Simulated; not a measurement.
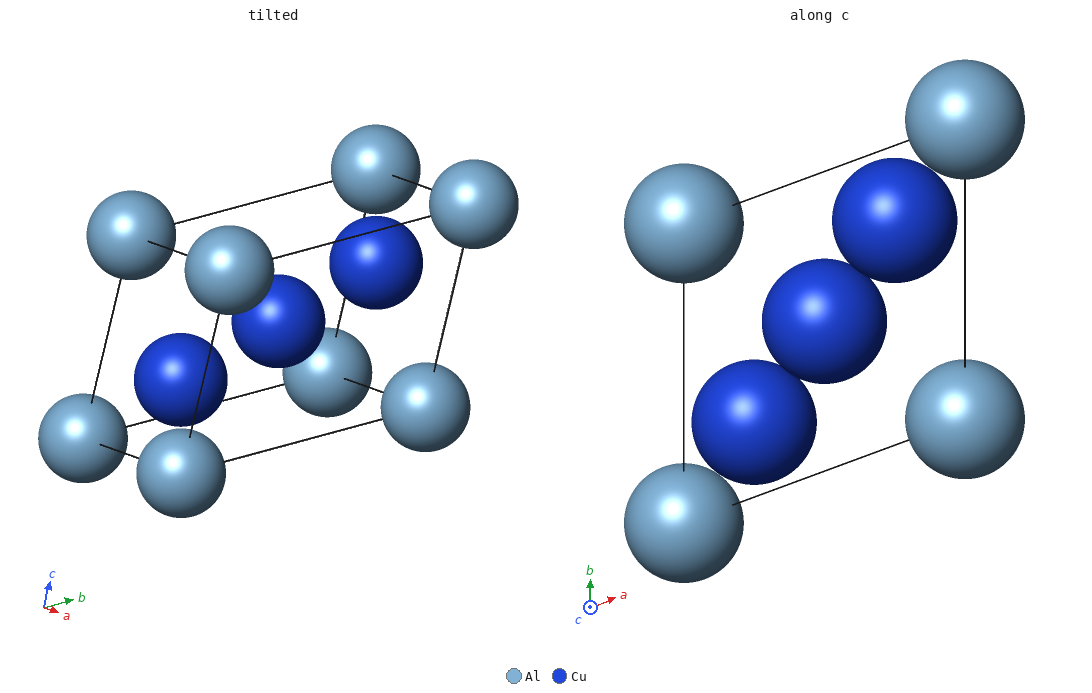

The image is a spheres-only drawing of a crystal, viewed slightly off an axis and along the c axis. One simulation cell is outlined, and atoms on its boundary appear in each equivalent place.

The run was set up as follows:
```yaml
crystal:
  lattice:
    - [0.0, 2.8834704698, 2.9267225268]
    - [2.8834704698, 0.0, 2.9267225268]
    - [2.8834704698, 2.8834704698, 0.0]
  atoms:
    - { symbol: Al, position: [0.0, 0.0, 0.0] }
    - { symbol: Cu, position: [0.5, 0.5, 0.5] }
    - { symbol: Cu, position: [0.25, 0.25, 0.25] }
    - { symbol: Cu, position: [0.75, 0.75, 0.75] }
basis:
  ecutwfc: 420
kpoints:
  mp_grid: { grid: [14, 14, 14] }
hamiltonian:
  xc: pbesol
scf:
  occupations: { method: gaussian, width: 0.15 }
output:
  forces: true
  stress: true
  eigenvalues: true
```
Run as:
```sh
dft run input.yaml --threads 1 --pin off --max-ram 2560MiB --backend cpu --events-out ev --progress --plain --runs-dir out
```

Computational set-up: DFT PBEsol, scalar-relativistic, plane waves, PAW, E_cut = 420 eV, Brillouin-zone sampling on a 14×14×14 mesh, Gaussian smearing of 0.15 eV, no spin polarisation.

> Is it conducting or gapped at this level?

No gap: in this calculation bands cross the Fermi level.

> Give the pressure and its sign.

The computed pressure is -2.1 GPa (stretched: it would shrink).

The structure comes from a structure listed in the Materials Project. The cell was then strained or its atoms displaced on purpose. It was run through an electronic-structure code as a DFT input.

Timing: the PBEsol single point behind this (4 atoms in its input) took 36 s on one thread of Intel Xeon at 2.5 GHz (Skylake/Cascade Lake), with a peak memory of 0.58 GiB. The host was shared, and the program was a development build.
